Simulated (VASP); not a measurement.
**TaO₂: 7 runs along one coordinate**

System: TaO₂ (P4₂/mnm, 6 atoms in the cell).
Method: Kohn-Sham DFT of a periodic cell, PBE, VASP PAW PBE potentials, recommended, no spin polarisation (VASP 6.6.1).

The 7 runs differ only in the geometry, by an even scaling of the cell at fixed fractional positions. The structure derives from a Materials Project entry.

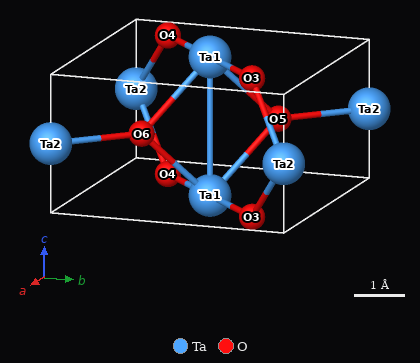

Figure 1. The structure of run 4 (ball-and-stick view of the cell of the calculation, seen slightly off an axis; atoms are numbered from 1 in the order of the input).

**INCAR of run 4**
```
PREC = Accurate
ENCUT = 520
EDIFF = 1E-7
ISMEAR = -1
SIGMA = 0.05
LREAL = F
LASPH = T
NELM = 100
ALGO = Normal
ISIF = 2
LWAVE = F
LCHARG = F
GGA = PE
NBANDS = 32
```

**KPOINTS of run 4**
```
Automatic mesh
0
Gamma
  6 6 9
```

**POSCAR of run 4**
```
TaO2
1.0
    5.0071460000      0.0000000000      0.0000000000
    0.0000000000      5.0071460000      0.0000000000
    0.0000000000      0.0000000000      2.8761010000
Ta O
2 4
Direct
    0.5000000000      0.5000000000      0.0000000000
    0.0000000000      0.0000000000      0.5000000000
    0.7852760000      0.7852760000      0.0000000000
    0.2147240000      0.2147240000      0.0000000000
    0.2852760000      0.7147240000      0.5000000000
    0.7147240000      0.2852760000      0.5000000000
```

Command:
```bash
cat potpaw_PBE.64/Ta_pv/POTCAR potpaw_PBE.64/O/POTCAR > POTCAR
mpirun -np 1 vasp_std > vasp.out
```

Run 2 has the same physical settings and fractional positions; its lattice vectors (Å) are:
```
   4.939474    0.000000    0.000000
   0.000000    4.939474    0.000000
   0.000000    0.000000    2.837230
```

**Results, with one run withheld**

```csv
run,volume per atom (Å³),"free energy per atom, from the lowest run given (meV)",pressure (GPa)
1,11.297,36.63,17.47
2,11.537,?,?
3,11.778,3.32,4.74
4,12.018,0.00,−0.65
5,12.258,4.35,−5.49
6,12.499,15.58,−9.82
7,12.739,32.98,−13.71
```

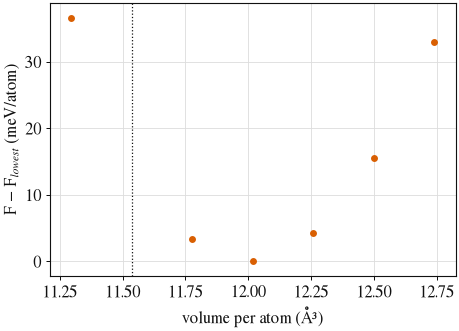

Figure 2. Free energy per atom of the runs given; the dotted line marks run 2.

What should run 2 give?

A cubic polynomial in V^(−2/3) (the Birch–Murnaghan form), fitted to the 6 runs given, misses them by at most 0.01 meV per atom. With x = V^(−2/3) − 0.18992 Å⁻², it reads F = 0.44683 − 1057 x + 5.9376e+05 x² + 6.536e+05 x³ (meV per atom). At run 2 it gives 15.23 meV per atom, and the run itself gives 15.20. The slope of the fit gives a pressure −dF/dV of 10.99 GPa there, and the run prints 10.76 GPa. The two needn't agree exactly: the fit is approximate, and the printed stress carries an error of its own. The fit has its minimum at 11.998 Å³ per atom, where V d²F/dV² gives 257 GPa. Cell shape and fractional positions are held, so this is the stiffness under even scaling; the relaxed bulk modulus wasn't computed.

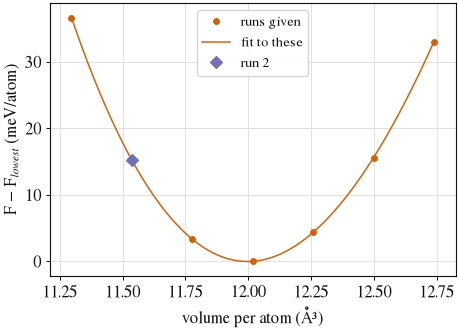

Figure 3. The fit and the withheld run.

**OSZICAR and lines of OUTCAR (run 2)**
```
N       E                     dE             d eps       ncg     rms          rms(c)
DAV:   1     0.415225675723E+03    0.41523E+03   -0.26115E+04  3200   0.149E+03
DAV:   2    -0.424475898596E+02   -0.45767E+03   -0.44146E+03  3936   0.426E+02
DAV:   3    -0.683422142774E+02   -0.25895E+02   -0.25673E+02  4016   0.101E+02
DAV:   4    -0.686513165689E+02   -0.30910E+00   -0.30865E+00  3776   0.119E+01
DAV:   5    -0.686561981519E+02   -0.48816E-02   -0.48792E-02  4176   0.127E+00    0.411E+01
DAV:   6    -0.590620434828E+02    0.95942E+01   -0.44563E+01  3736   0.425E+01    0.165E+01
DAV:   7    -0.588907915537E+02    0.17125E+00   -0.21296E+00  3672   0.925E+00    0.115E+01
DAV:   8    -0.588371281952E+02    0.53663E-01   -0.34935E-01  3920   0.478E+00    0.294E+00
DAV:   9    -0.588245821340E+02    0.12546E-01   -0.28292E-02  3744   0.129E+00    0.223E-01
DAV:  10    -0.588243576640E+02    0.22447E-03   -0.57832E-03  3984   0.514E-01    0.737E-02
DAV:  11    -0.588243344636E+02    0.23200E-04   -0.27584E-04  3704   0.109E-01    0.197E-02
DAV:  12    -0.588243574362E+02   -0.22973E-04   -0.28974E-05  3840   0.339E-02    0.964E-03
DAV:  13    -0.588243579113E+02   -0.47504E-06   -0.16407E-06  3976   0.946E-03    0.431E-03
DAV:  14    -0.588243579048E+02    0.64947E-08   -0.31560E-07  3144   0.383E-03
   1 F= -.58824358E+02 E0= -.58813253E+02  d E =-.222097E-01
[... from OUTCAR:]
  free energy    TOTEN  =       -58.82435790 eV
  energy without entropy =      -58.80214817  energy(sigma->0) =      -58.81325304
 E-fermi :   5.9471     XC(G=0): -11.5200     alpha+bet :-11.2476
  free  energy   TOTEN  =       -58.8243579048 eV
  energy  without entropy=      -58.8021481706  energy(sigma->0) =      -58.81325304
```

Notes: Spin–orbit coupling is left out, which matters for Ta.

Wall-clock times with 6 atoms in the input: PBE single point, 54 s; PBE equation of state (6 runs), 45 to 65 s each. They ran on one MPI rank of Intel Xeon Platinum 8559C (Emerald Rapids). The times give a sense of scale, and aren't a controlled comparison. The hosts were shared with other jobs, which can slow a run.
